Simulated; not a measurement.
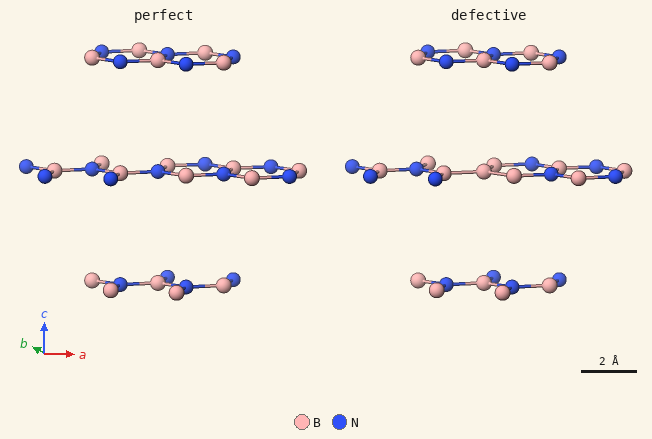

Left: perfect BN. Right: the same region with one point defect, after relaxing the atoms in a supercell of 48 sites. Style: ball-and-stick. Shown: the atoms within 5.4 Å of one point, in a slice 4.2 Å thick across the line of sight, slightly off an axis.

All numbers below come from DFT PBE, scalar-relativistic, plane waves, PAW. Settings: plane-wave cutoff 420 eV; k-point mesh 2 × 2 × 2; occupations gaussian; smearing width 0.01 eV; collinear spin. The cell is small and the k-mesh coarse, so the numbers are rough. A uniform background neutralises the charged cell. The axes drawn are those of the host's conventional cell.

Which defect is it?

A nitrogen atom is replaced by boron.

The charge state of the cell is −1.

What does the relaxation do around it?

In the host the N atom has 3 B at 1.45 Å; the B atom ends with 3 B at 1.55 Å. Of the host's atoms, a boron atom moves furthest from its site, by 0.10 Å.

Wall times with 48 atoms in the input, where recorded: PBE single point, 2.5 s on 4 threads of Intel Xeon 6975P-C (Granite Rapids); PBE relaxation, 71 s on 4 threads of Arm Neoverse V2. This isn't a like-for-like benchmark. The machines were shared with other jobs. The program was a development build.
